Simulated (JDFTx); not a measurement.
## Run report: HfTe2, single-point calculation

HfTe2 (3 atoms in the cell), computed with Kohn-Sham DFT of a periodic cell, HSE06, PseudoDojo-SR-PBE-0.5-standard + PseudoDojo-SR-PBE-0.4.1-standard, no spin polarisation (JDFTx 1.7.0 (patched build)).

The structure derives from a Materials Project entry.

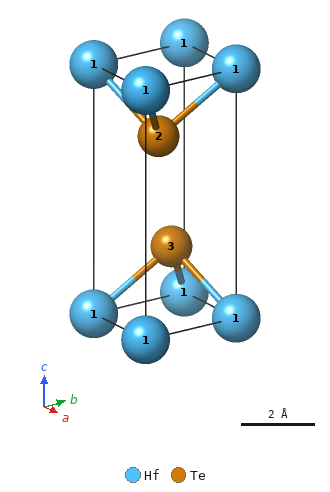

*The structure (ball-and-stick view of the cell of the calculation, seen slightly off an axis; atoms are numbered from 1 in the order of the input). An atom can appear more than once, as a periodic image.*

Near neighbours in the periodic cell (some may lie outside the picture): Hf has 6 Te at 2.89 Å; Te has 3 Hf at 2.89 Å.

**The input**
```
lattice \
    3.9924001523    -1.9962000762     0.0000000000 \
    0.0000000000     3.4575199540     0.0000000000 \
    0.0000000000     0.0000000000     7.0323627100
latt-scale 1.889726124626 1.889726124626 1.889726124626
coords-type Lattice
ion Hf     0.0000000000     0.0000000000     0.0000000000 1
ion Te     0.6666666667     0.3333333333     0.7526993500 1
ion Te     0.3333333333     0.6666666667     0.2473006500 1

ion-species pseudo/Hf.upf
ion-species pseudo/Te.upf
elec-cutoff 40 320
elec-ex-corr hyb-HSE06
kpoint-folding 2 2 1
elec-smearing Fermi 0.0018374661
elec-n-bands 30
electronic-SCF nIterations 100 energyDiffThreshold 1e-07
electronic-minimize nIterations 30 energyDiffThreshold 1e-7
converge-empty-states yes
forces-output-coords Cartesian

dump-name run.$VAR
dump End Ecomponents EigStats BandEigs Kpoints Forces Stress
```

Machine: 1 thread of Arm Neoverse V2, 24 GiB of memory available, shared host.

Command:
```bash
jdftx -c 1 -i HfTe2.in -o HfTe2.out
```

**Output**
```
*************** JDFTx 1.7.0 (patched build) ***************

Input parsed successfully to the following command list (including defaults):
[... the input with its defaults ...]

---------- Setting up symmetries ----------

Found 24 point-group symmetries of the bravais lattice
Found 12 space-group symmetries with basis
Applied RMS atom displacement 3.55653e-10 bohrs to make symmetries exact.

---------- Initializing the Grid ----------
R =
[      7.54454     -3.77227            0  ]
[            0      6.53377            0  ]
[            0            0      13.2892  ]
unit cell volume = 655.083
G =
[   0.832812   0.480824         -0  ]
[          0   0.961648          0  ]
[          0         -0   0.472802  ]
Minimum fftbox size, Smin = [  64  64  108  ]
Chosen fftbox size, S = [  64  64  108  ]

---------- Initializing tighter grid for wavefunction operations ----------
R =
[      7.54454     -3.77227            0  ]
[            0      6.53377            0  ]
[            0            0      13.2892  ]
unit cell volume = 655.083
G =
[   0.832812   0.480824         -0  ]
[          0   0.961648          0  ]
[          0         -0   0.472802  ]
Minimum fftbox size, Smin = [  44  44  76  ]
Chosen fftbox size, S = [  48  48  80  ]

---------- Exchange Correlation functional ----------
Initalized omega-PBE short-ranged GGA exchange.
Initalized PBE GGA exchange.
Initalized PBE GGA correlation.
Will include 0.25 x screened exact exchange with range-parameter 0.11

---------- Setting up pseudopotentials ----------
Width of ionic core gaussian charges (only for fluid interactions / plotting) set to 0

Reading pseudopotential file 'pseudo/Hf.upf':
  'Hf' pseudopotential, 'PBE' functional
  Generated using ONCVPSP code by D. R. Hamann
  12 valence electrons, 4 orbitals, 8 projectors, 1001 radial grid points, with lMax = 3
    5S    l: 0   occupation:  2.0   eigenvalue: -2.462799
    5P    l: 1   occupation:  6.0   eigenvalue: -1.307320
    5D    l: 2   occupation:  2.0   eigenvalue: -0.098817
    6S    l: 0   occupation:  2.0   eigenvalue: -0.187732
  Core radius for overlap checks: 2.38 bohrs.

Reading pseudopotential file 'pseudo/Te.upf':
  'Te' pseudopotential, 'PBE' functional
  Generated using ONCVPSP code by D. R. Hamann
  16 valence electrons, 3 orbitals, 6 projectors, 1001 radial grid points, with lMax = 2
    4D    l: 2   occupation: 10.0   eigenvalue: -1.530718
    5S    l: 0   occupation:  2.0   eigenvalue: -0.555231
    5P    l: 1   occupation:  4.0   eigenvalue: -0.218780
  Core radius for overlap checks: 2.04 bohrs.

Initialized 2 species with 3 total atoms.

Folded 1 k-points by 2x2x1 to 4 k-points.

---------- Setting up k-points, bands, fillings ----------
Reduced to 2 k-points under symmetry.
Computing the number of bands and number of electrons
Calculating initial fillings.
nElectrons:  44.000000   nBands: 30   nStates: 2

----- Setting up reduced wavefunction bases (one per k-point) -----
average nbasis = 7917.250 , ideal nbasis = 7915.541

----- Initializing Supercell corresponding to k-point mesh -----
Lattice vector linear combinations in supercell:
[   2   0   0  ]
[   0   2   0  ]
[   0   0   1  ]
Supercell lattice vectors:
[  15.0891  -7.54454  0  ]
[  0  13.0675  0  ]
[  0  0  13.2892  ]

--- Setting up screened exchange kernel (omega = 0.11) ---
Creating Wigner-Seitz truncated kernel on k-point supercell with sample count [  100 100 82 ]
Constructing Wigner-Seitz cell: 8 faces (6 quadrilaterals, 2 hexagons)
Gaussian width for range separation: 0.700139 bohrs.
FFT grid for long-range part: [ 100 100 84 ].
Planning fourier transform ... Done.
Computing truncated long-range part in real space ... Done.
Adding short-range part in reciprocal space ... Done.
Splitting supercell kernel to unit-cell with k-points ... Done.

---------- Setting up exact exchange ----------
Optimizing transforms to minimize k-point pairs ... done (200 steps).
Reduced 16 k-pairs to 10 under symmetries.
Transforms per reduced k-pair: 1 min, 3 max, 2.5 mean.
Per-iteration cost relative to semi-local calculation ~ 50

---------- Setting up ewald sum ----------
Optimum gaussian width for ewald sums = 2.885064 bohr.
Real space sum over 1521 unit cells with max indices [  6  6  4  ]
Reciprocal space sum over 2057 terms with max indices [  5  5  8  ]

---------- Allocating electronic variables ----------
Initializing wave functions:  linear combination of atomic orbitals
Note: number of bands (30) exceeds available atomic orbitals (28)
Initializing semi-local functional for LCAO:
Initalized PBE GGA exchange.
Initalized PBE GGA correlation.
Hf pseudo-atom occupations:   s ( 2 2 )  p ( 6 )  d ( 2 )
Te pseudo-atom occupations:   s ( 2 )  p ( 4 )  d ( 10 )
	FillingsUpdate:  mu: +0.289844334  nElectrons: 44.000000
LCAOMinimize: Iter:   0  F: -243.1278510867202556  |grad|_K:  2.136e-02  alpha:  1.000e+00
	FillingsUpdate:  mu: +0.303113359  nElectrons: 44.000000
LCAOMinimize: Iter:   1  F: -243.1973095126064095  |grad|_K:  2.252e-02  alpha:  6.554e-02  linmin: -1.697e-01  cgtest:  6.222e-01
	FillingsUpdate:  mu: +0.349463721  nElectrons: 44.000000
[... 25 lines of inner loops ...]
LCAOMinimize: 	Predicted alpha/alphaT>3.000000, increasing alphaT to 4.158270e-01.
	FillingsUpdate:  mu: +0.348397559  nElectrons: 44.000000
LCAOMinimize: Iter:  11  F: -243.2531463653895116  |grad|_K:  1.328e-06  alpha:  7.857e-01  linmin:  2.745e-04  cgtest:  1.383e-01
LCAOMinimize: Converged (|Delta F|<1.000000e-06 for 2 iters).

-------- Electronic minimization -----------
Will mix electronic density at each iteration.
Constructing ACE exchange operator ... done.

	FillingsUpdate:  mu: +0.348397559  nElectrons: 44.000000
	FillingsUpdate:  mu: +0.336794871  nElectrons: 44.000000
SCF: Cycle:  0   F: -234.071314473645714   dF: -1.079e-01   |Residual|: 1.727e-01   |deigs|: 7.089e-02
	FillingsUpdate:  mu: +0.334827650  nElectrons: 44.000000
SCF: Cycle:  1   F: -234.092710724227004   dF: -2.140e-02   |Residual|: 6.381e-02   |deigs|: 1.766e-02
	FillingsUpdate:  mu: +0.336529791  nElectrons: 44.000000
SCF: Cycle:  2   F: -234.095997051069986   dF: -3.286e-03   |Residual|: 4.907e-02   |deigs|: 1.139e-02
	FillingsUpdate:  mu: +0.336646035  nElectrons: 44.000000
SCF: Cycle:  3   F: -234.103027067658445   dF: -7.030e-03   |Residual|: 1.707e-02   |deigs|: 5.170e-03
	FillingsUpdate:  mu: +0.338109264  nElectrons: 44.000000
SCF: Cycle:  4   F: -234.101665581306065   dF: +1.361e-03   |Residual|: 1.228e-02   |deigs|: 2.604e-03
	FillingsUpdate:  mu: +0.338506051  nElectrons: 44.000000
SCF: Cycle:  5   F: -234.103949997229563   dF: -2.284e-03   |Residual|: 6.571e-03   |deigs|: 1.739e-03
	FillingsUpdate:  mu: +0.338913594  nElectrons: 44.000000
SCF: Cycle:  6   F: -234.103096425030031   dF: +8.536e-04   |Residual|: 2.812e-03   |deigs|: 8.888e-04
	FillingsUpdate:  mu: +0.338991248  nElectrons: 44.000000
SCF: Cycle:  7   F: -234.103500462005030   dF: -4.040e-04   |Residual|: 2.488e-04   |deigs|: 3.040e-04
	FillingsUpdate:  mu: +0.338995047  nElectrons: 44.000000
SCF: Cycle:  8   F: -234.103545547545878   dF: -4.509e-05   |Residual|: 4.103e-04   |deigs|: 4.244e-05
	FillingsUpdate:  mu: +0.339002650  nElectrons: 44.000000
SCF: Cycle:  9   F: -234.103483651311279   dF: +6.190e-05   |Residual|: 1.003e-04   |deigs|: 4.928e-05
	FillingsUpdate:  mu: +0.339003006  nElectrons: 44.000000
SCF: Cycle: 10   F: -234.103493961655801   dF: -1.031e-05   |Residual|: 1.330e-05   |deigs|: 9.967e-06
	FillingsUpdate:  mu: +0.339002674  nElectrons: 44.000000
SCF: Cycle: 11   F: -234.103497167420215   dF: -3.206e-06   |Residual|: 1.552e-05   |deigs|: 4.350e-06
	FillingsUpdate:  mu: +0.339002946  nElectrons: 44.000000
SCF: Cycle: 12   F: -234.103497649646386   dF: -4.822e-07   |Residual|: 7.333e-06   |deigs|: 2.786e-06
	FillingsUpdate:  mu: +0.339002541  nElectrons: 44.000000
SCF: Cycle: 13   F: -234.103497286199826   dF: +3.634e-07   |Residual|: 6.609e-06   |deigs|: 2.925e-06
	FillingsUpdate:  mu: +0.339002772  nElectrons: 44.000000
SCF: Cycle: 14   F: -234.103497665437658   dF: -3.792e-07   |Residual|: 8.620e-06   |deigs|: 2.408e-06
	FillingsUpdate:  mu: +0.339002496  nElectrons: 44.000000
SCF: Cycle: 15   F: -234.103497405369410   dF: +2.601e-07   |Residual|: 6.585e-06   |deigs|: 2.011e-06
	FillingsUpdate:  mu: +0.339000932  nElectrons: 44.000000
SCF: Cycle: 16   F: -234.103495598397387   dF: +1.807e-06   |Residual|: 6.874e-06   |deigs|: 3.661e-06
	FillingsUpdate:  mu: +0.339001541  nElectrons: 44.000000
SCF: Cycle: 17   F: -234.103496031533496   dF: -4.331e-07   |Residual|: 3.371e-06   |deigs|: 2.100e-06
	FillingsUpdate:  mu: +0.339001534  nElectrons: 44.000000
SCF: Cycle: 18   F: -234.103496033413364   dF: -1.880e-09   |Residual|: 3.549e-06   |deigs|: 1.061e-06
	FillingsUpdate:  mu: +0.339002006  nElectrons: 44.000000
SCF: Cycle: 19   F: -234.103496658730961   dF: -6.253e-07   |Residual|: 2.886e-06   |deigs|: 1.356e-06
	FillingsUpdate:  mu: +0.339002093  nElectrons: 44.000000
SCF: Cycle: 20   F: -234.103496704173324   dF: -4.544e-08   |Residual|: 2.681e-06   |deigs|: 8.857e-07
	FillingsUpdate:  mu: +0.339001943  nElectrons: 44.000000
SCF: Cycle: 21   F: -234.103496632434940   dF: +7.174e-08   |Residual|: 1.708e-06   |deigs|: 7.487e-07
	FillingsUpdate:  mu: +0.339001805  nElectrons: 44.000000
SCF: Cycle: 22   F: -234.103496609823765   dF: +2.261e-08   |Residual|: 1.344e-06   |deigs|: 6.969e-07
	FillingsUpdate:  mu: +0.339001643  nElectrons: 44.000000
SCF: Cycle: 23   F: -234.103496428416634   dF: +1.814e-07   |Residual|: 9.624e-07   |deigs|: 7.034e-07
	FillingsUpdate:  mu: +0.339001625  nElectrons: 44.000000
SCF: Cycle: 24   F: -234.103496414393675   dF: +1.402e-08   |Residual|: 7.272e-07   |deigs|: 5.926e-07
	FillingsUpdate:  mu: +0.339001787  nElectrons: 44.000000
SCF: Cycle: 25   F: -234.103496448620774   dF: -3.423e-08   |Residual|: 2.656e-07   |deigs|: 6.037e-07
	FillingsUpdate:  mu: +0.339001772  nElectrons: 44.000000
SCF: Cycle: 26   F: -234.103496441231783   dF: +7.389e-09   |Residual|: 2.399e-07   |deigs|: 5.304e-07
	FillingsUpdate:  mu: +0.339001776  nElectrons: 44.000000
SCF: Cycle: 27   F: -234.103496493793841   dF: -5.256e-08   |Residual|: 2.762e-07   |deigs|: 4.891e-07
	FillingsUpdate:  mu: +0.339001777  nElectrons: 44.000000
SCF: Cycle: 28   F: -234.103496495881728   dF: -2.088e-09   |Residual|: 2.466e-07   |deigs|: 4.347e-07
SCF: Converged (|Delta E|<1.000000e-07 for 2 iters).

	FillingsUpdate:  mu: +0.339001777  nElectrons: 44.000000
VxxLoop: Iter:  0   F: -234.103496495881728   dF: -1.401e-01
Constructing ACE exchange operator ... done.

	FillingsUpdate:  mu: +0.337269195  nElectrons: 44.000000
SCF: Cycle:  0   F: -234.094103573867898   dF: +9.393e-03   |Residual|: 4.515e-02   |deigs|: 6.872e-03
	FillingsUpdate:  mu: +0.337267955  nElectrons: 44.000000
SCF: Cycle:  1   F: -234.094165471857195   dF: -6.190e-05   |Residual|: 4.530e-02   |deigs|: 1.121e-05
	FillingsUpdate:  mu: +0.337267895  nElectrons: 44.000000
[... 49 further cycles ...]
SCF: Cycle: 51   F: -234.102559886089836   dF: +1.541e-10   |Residual|: 9.315e-08   |deigs|: 1.462e-08
	FillingsUpdate:  mu: +0.337699732  nElectrons: 44.000000
SCF: Cycle: 52   F: -234.102559887372990   dF: -1.283e-09   |Residual|: 6.554e-08   |deigs|: 2.663e-09
SCF: Converged (|Residual|<1.000000e-07 for 2 iters).

	FillingsUpdate:  mu: +0.337699732  nElectrons: 44.000000
VxxLoop: Iter:  1   F: -234.102559887372990   dF: +9.366e-04
Constructing ACE exchange operator ... done.

	FillingsUpdate:  mu: +0.337255853  nElectrons: 44.000000
SCF: Cycle:  0   F: -234.104878888118179   dF: -2.319e-03   |Residual|: 1.510e-02   |deigs|: 1.322e-03
	FillingsUpdate:  mu: +0.337255802  nElectrons: 44.000000
SCF: Cycle:  1   F: -234.104901893152885   dF: -2.301e-05   |Residual|: 1.515e-02   |deigs|: 8.955e-07
	FillingsUpdate:  mu: +0.337255796  nElectrons: 44.000000
[... 31 further cycles ...]
SCF: Cycle: 33   F: -234.106751209844674   dF: -4.238e-08   |Residual|: 3.621e-07   |deigs|: 5.800e-08
	FillingsUpdate:  mu: +0.337327977  nElectrons: 44.000000
SCF: Cycle: 34   F: -234.106751212646856   dF: -2.802e-09   |Residual|: 2.171e-07   |deigs|: 2.484e-08
SCF: Converged (|Delta E|<1.000000e-07 for 2 iters).

	FillingsUpdate:  mu: +0.337327977  nElectrons: 44.000000
VxxLoop: Iter:  2   F: -234.106751212646856   dF: -4.191e-03
Constructing ACE exchange operator ... done.

	FillingsUpdate:  mu: +0.336931302  nElectrons: 44.000000
SCF: Cycle:  0   F: -234.109190224506676   dF: -2.439e-03   |Residual|: 2.822e-03   |deigs|: 5.802e-04
	FillingsUpdate:  mu: +0.336931268  nElectrons: 44.000000
SCF: Cycle:  1   F: -234.109183613186161   dF: +6.611e-06   |Residual|: 2.838e-03   |deigs|: 1.115e-06
	FillingsUpdate:  mu: +0.336931261  nElectrons: 44.000000
[... 29 further cycles ...]
SCF: Cycle: 31   F: -234.109403348350071   dF: -2.933e-09   |Residual|: 8.073e-07   |deigs|: 3.083e-09
	FillingsUpdate:  mu: +0.336988288  nElectrons: 44.000000
SCF: Cycle: 32   F: -234.109403361999171   dF: -1.365e-08   |Residual|: 7.968e-07   |deigs|: 6.239e-09
SCF: Converged (|Delta E|<1.000000e-07 for 2 iters).

	FillingsUpdate:  mu: +0.336988288  nElectrons: 44.000000
VxxLoop: Iter:  3   F: -234.109403361999171   dF: -2.652e-03
Constructing ACE exchange operator ... done.

	FillingsUpdate:  mu: +0.336942593  nElectrons: 44.000000
SCF: Cycle:  0   F: -234.109921324794954   dF: -5.180e-04   |Residual|: 4.130e-04   |deigs|: 1.132e-04
	FillingsUpdate:  mu: +0.336942668  nElectrons: 44.000000
SCF: Cycle:  1   F: -234.109920312648825   dF: +1.012e-06   |Residual|: 4.160e-04   |deigs|: 5.959e-07
	FillingsUpdate:  mu: +0.336942659  nElectrons: 44.000000
[... 21 further cycles ...]
SCF: Cycle: 23   F: -234.109944928846545   dF: -6.557e-08   |Residual|: 2.302e-06   |deigs|: 2.113e-07
	FillingsUpdate:  mu: +0.336962119  nElectrons: 44.000000
SCF: Cycle: 24   F: -234.109945000738009   dF: -7.189e-08   |Residual|: 1.537e-06   |deigs|: 3.607e-07
SCF: Converged (|Delta E|<1.000000e-07 for 2 iters).

	FillingsUpdate:  mu: +0.336962119  nElectrons: 44.000000
VxxLoop: Iter:  4   F: -234.109945000738009   dF: -5.416e-04
Constructing ACE exchange operator ... done.

	FillingsUpdate:  mu: +0.336959957  nElectrons: 44.000000
SCF: Cycle:  0   F: -234.110014454780412   dF: -6.945e-05   |Residual|: 6.128e-05   |deigs|: 1.458e-05
	FillingsUpdate:  mu: +0.336960317  nElectrons: 44.000000
SCF: Cycle:  1   F: -234.110014499273831   dF: -4.449e-08   |Residual|: 6.117e-05   |deigs|: 5.239e-07
	FillingsUpdate:  mu: +0.336960095  nElectrons: 44.000000
[... 4 further cycles ...]
SCF: Cycle:  6   F: -234.110015109515217   dF: -2.701e-08   |Residual|: 6.681e-05   |deigs|: 8.605e-08
	FillingsUpdate:  mu: +0.336960025  nElectrons: 44.000000
SCF: Cycle:  7   F: -234.110015115381600   dF: -5.866e-09   |Residual|: 6.611e-05   |deigs|: 2.157e-07
SCF: Converged (|Delta E|<1.000000e-07 for 2 iters).

	FillingsUpdate:  mu: +0.336960025  nElectrons: 44.000000
VxxLoop: Iter:  5   F: -234.110015115381600   dF: -7.011e-05
Constructing ACE exchange operator ... done.

	FillingsUpdate:  mu: +0.336966243  nElectrons: 44.000000
SCF: Cycle:  0   F: -234.110030983812891   dF: -1.587e-05   |Residual|: 8.992e-06   |deigs|: 2.483e-06
	FillingsUpdate:  mu: +0.336960884  nElectrons: 44.000000
SCF: Cycle:  1   F: -234.110029307185698   dF: +1.677e-06   |Residual|: 6.397e-05   |deigs|: 1.024e-05
	FillingsUpdate:  mu: +0.336964969  nElectrons: 44.000000
[... 15 further cycles ...]
SCF: Cycle: 17   F: -234.110032066920979   dF: -2.089e-08   |Residual|: 8.075e-06   |deigs|: 5.250e-07
	FillingsUpdate:  mu: +0.336965385  nElectrons: 44.000000
SCF: Cycle: 18   F: -234.110032123086199   dF: -5.617e-08   |Residual|: 6.476e-06   |deigs|: 1.469e-07
SCF: Converged (|Delta E|<1.000000e-07 for 2 iters).

	FillingsUpdate:  mu: +0.336965385  nElectrons: 44.000000
VxxLoop: Iter:  6   F: -234.110032123086199   dF: -1.701e-05
Constructing ACE exchange operator ... done.

	FillingsUpdate:  mu: +0.336965129  nElectrons: 44.000000
SCF: Cycle:  0   F: -234.110030478236439   dF: +1.645e-06   |Residual|: 1.232e-06   |deigs|: 1.320e-06
	FillingsUpdate:  mu: +0.336965175  nElectrons: 44.000000
SCF: Cycle:  1   F: -234.110030505381332   dF: -2.714e-08   |Residual|: 5.534e-07   |deigs|: 3.408e-07
	FillingsUpdate:  mu: +0.336965213  nElectrons: 44.000000
[... 7 further cycles ...]
SCF: Cycle:  9   F: -234.110030262045854   dF: -6.750e-09   |Residual|: 2.280e-06   |deigs|: 3.701e-08
	FillingsUpdate:  mu: +0.336965192  nElectrons: 44.000000
SCF: Cycle: 10   F: -234.110030263035952   dF: -9.901e-10   |Residual|: 2.256e-06   |deigs|: 1.045e-08
SCF: Converged (|Delta E|<1.000000e-07 for 2 iters).

	FillingsUpdate:  mu: +0.336965192  nElectrons: 44.000000
VxxLoop: Iter:  7   F: -234.110030263035952   dF: +1.860e-06
Constructing ACE exchange operator ... done.

	FillingsUpdate:  mu: +0.336965550  nElectrons: 44.000000
SCF: Cycle:  0   F: -234.110030761562115   dF: -4.985e-07   |Residual|: 8.554e-07   |deigs|: 6.343e-07
	FillingsUpdate:  mu: +0.336965395  nElectrons: 44.000000
SCF: Cycle:  1   F: -234.110030832493521   dF: -7.093e-08   |Residual|: 7.198e-07   |deigs|: 2.988e-07
	FillingsUpdate:  mu: +0.336965413  nElectrons: 44.000000
SCF: Cycle:  2   F: -234.110030866966355   dF: -3.447e-08   |Residual|: 1.270e-06   |deigs|: 8.864e-08
SCF: Converged (|Delta E|<1.000000e-07 for 2 iters).

	FillingsUpdate:  mu: +0.336965413  nElectrons: 44.000000
VxxLoop: Iter:  8   F: -234.110030866966355   dF: -6.039e-07
Constructing ACE exchange operator ... done.

	FillingsUpdate:  mu: +0.336965367  nElectrons: 44.000000
SCF: Cycle:  0   F: -234.110030864132739   dF: +2.834e-09   |Residual|: 1.712e-07   |deigs|: 2.020e-07
	FillingsUpdate:  mu: +0.336965400  nElectrons: 44.000000
SCF: Cycle:  1   F: -234.110030892099161   dF: -2.797e-08   |Residual|: 2.498e-07   |deigs|: 1.079e-07
	FillingsUpdate:  mu: +0.336965400  nElectrons: 44.000000
SCF: Cycle:  2   F: -234.110030895993106   dF: -3.894e-09   |Residual|: 2.544e-07   |deigs|: 8.708e-08
SCF: Converged (|Delta E|<1.000000e-07 for 2 iters).

	FillingsUpdate:  mu: +0.336965400  nElectrons: 44.000000
VxxLoop: Iter:  9   F: -234.110030895993106   dF: -2.903e-08
Setting wave functions to eigenvectors of Hamiltonian
Converging empty states (this may take a while): |deigs|: 4.963e-06
Computing exact exchange ... done.

# Stress tensor in Cartesian coordinates [Eh/a0^3]:
[ -0.000230455            0            0  ]
[            0 -0.000230455            0  ]
[            0            0  0.000140543  ]

# Ionic positions in lattice coordinates:
ion Hf   0.000000000000000   0.000000000000000   0.000000000000000 1
ion Te   0.666666666666667   0.333333333333333   0.752699350000000 1
ion Te   0.333333333333333   0.666666666666667   0.247300650000000 1

# Forces in Cartesian coordinates:
force Hf  -0.000000000000000   0.000000000000000   0.000000000000000 1
force Te   0.000000000000000   0.000000000000000   0.010060855532361 1
force Te  -0.000000000000000  -0.000000000000000  -0.010060855532363 1

# Energy components:
   Eewald =     -145.6120018285679976
       EH =       69.4483514202830747
     Eloc =     -198.0327979042253048
      Enl =      -54.8534498011391065
      Exc =      -49.5314350157161911
 Exc_core =       22.8133868638287076
      EXX =       -4.5586426914699016
       KE =      126.2167332942556470
-------------------------------------
     Etot =     -234.1098556627510732
       TS =        0.0001752332420314
-------------------------------------
        F =     -234.1100308959931056

IonicMinimize: Iter:   0  F: -234.110030895993106  |grad|_K:  4.743e-03
IonicMinimize: None of the convergence criteria satisfied after 0 iterations.

#--- Lowdin population analysis ---
# oxidation-state Hf +0.946
# oxidation-state Te -0.381 -0.381

Dumping 'run.eigStats' ...
	eMin: -2.119206 at state 0 ( [ +0.000000 +0.000000 +0.000000 ] spin 0 )
	HOMO: +0.328083 at state 0 ( [ +0.000000 +0.000000 +0.000000 ] spin 0 )
	mu  : +0.336965
	LUMO: +0.346598 at state 1 ( [ +0.000000 +0.500000 +0.000000 ] spin 0 )
	eMax: +0.627787 at state 0 ( [ +0.000000 +0.000000 +0.000000 ] spin 0 )
	HOMO-LUMO gap: +0.018515
	Optical gap  : +0.047581 at state 0 ( [ +0.000000 +0.000000 +0.000000 ] spin 0 )
Done!
```

**Summary**

| quantity | value |
| --- | --- |
| outcome | converged |
| space group (tolerance 0.01 Å) | P-3m1 (164) |
| electrons treated | 44 |
| free energy | −6370.4585 eV |
| Fermi energy | 9.169 eV |
| gap on the k-point mesh | 0.50 eV |
| pressure | 3.14 GPa |
| largest force (length of the vector) | 0.517 eV/Å |
| wall time | 30 min |
| peak memory | 0.3 GiB |

**Notes**

The settings depart from the standard set-up of this series, which can bear on the numbers. Points of doubt noted for this run: coarse mesh. So coarse a mesh can miss the band edges, so the true gap of this method can be much smaller, or zero. Spin–orbit coupling is left out, which matters for Hf.
